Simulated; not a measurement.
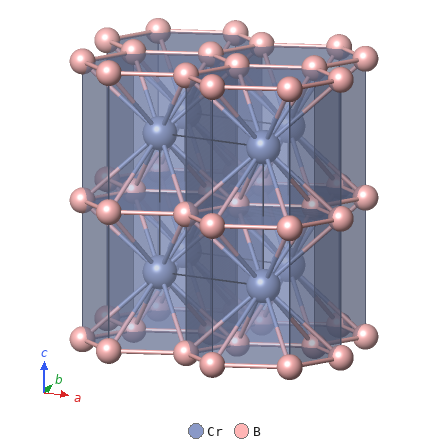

System: CrB₂, space group P6/mmm (No. 191). The picture shows the cell.

Starting cell:
```yaml
crystal:
  lattice:
    - [2.97000, 0.00000, 0.00000]
    - [-1.48500, 2.57210, 0.00000]
    - [0.00000, 0.00000, 3.07000]
  atoms:
    - { symbol: Cr, position: [0.00000, 0.00000, 0.00000] }
    - { symbol: B, position: [0.33333, 0.66667, 0.50000] }
    - { symbol: B, position: [0.66667, 0.33333, 0.50000] }
```

One of the inputs:
```
crystal:
  lattice:
    - [2.9700019705, 0.0, 0.0]
    - [-1.4850009853, 2.5720971558, 0.0]
    - [0.0, 0.0, 3.07]
  atoms:
    - { symbol: Cr, position: [0.0, 0.0, 0.0], spin: 3.0 }
    - { symbol: B, position: [0.3333333333, 0.6666666667, 0.5] }
    - { symbol: B, position: [0.6666666667, 0.3333333333, 0.5] }
basis:
  ecutwfc: 420
kpoints:
  mp_grid: { grid: [18, 18, 14] }
hamiltonian:
  xc: pbe
scf:
  occupations: { method: gaussian, width: 0.1 }
  lower_state_search: "off"
output:
  forces: true
  stress: true
  eigenvalues: true
  populations: true
magnetization:
  spin_polarized: true
relax:
  adjacent_minimum: "off"
  f_tol: 0.01
  max_steps: 60
  cell: { stress_tol: 0.05 }
```

Launched with:
```bash
dft run input.yaml --threads 1 --pin off --max-ram 2560MiB --backend cpu --events-out ev --progress --plain --runs-dir out
```

Computed with an electronic-structure code: several magnetic starts of one crystal ranked with cell and atoms relaxed in each order, signs over the magnetic atoms (u up, d down), a propagation vector with a half doubling the cell with reversed moments; plane-wave DFT of a periodic cell. Level: PBE.

| setting | value |
| --- | --- |
| cell charge | 0 e |
| exact exchange fraction | 0 |
| potentials | PAW default |
| wave cutoff | 420 eV |
| k mesh | 18x18x14 |
| occupation rule | Gaussian |
| occupation width | 0.1 eV |

The k mesh is that of the cell as given; doubled cells use half as many points along the doubled vectors; key: 1 = non-magnetic; 2 = ferromagnetic; 3 = antiferromagnetic doubled q=(0 1/2 0).

Predict the energy above the lowest of each magnetic start.

Among these starts the lowest is no. 3; the next, no. 2, is 14.8 meV/atom higher. In rising order: no. 3 (0.0), no. 2 (14.8), no. 1 (30.0), in meV/atom. The largest site moment, in μB, is 0.000 for no. 1, 1.001 for no. 2 and 1.194 for no. 3. The final order is non-magnetic for no. 1, ferromagnetic for no. 2 and antiferromagnetic for no. 3.

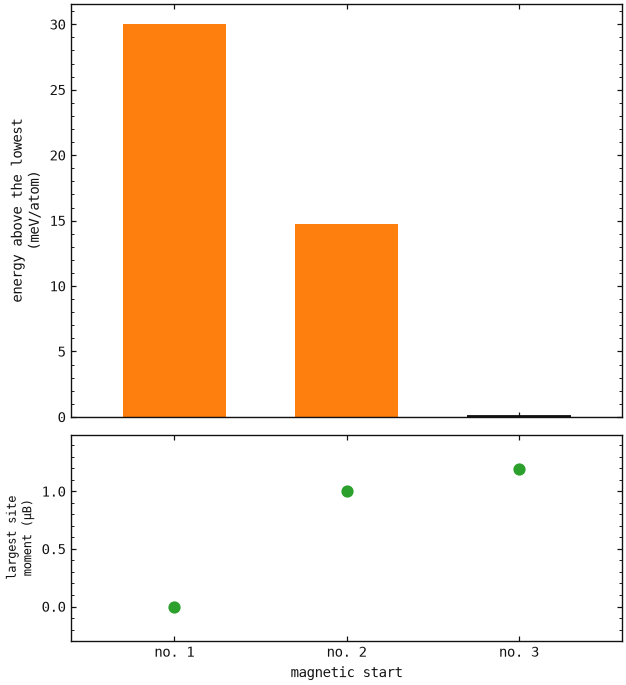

Timing: 3 timed runs behind this (PBE cell relaxation; inputs of 3 to 6 atoms) took 39 s to 2.5 min of wall time each, on one thread of Arm Neoverse V2. The hosts were shared with other jobs. The program was a development build.
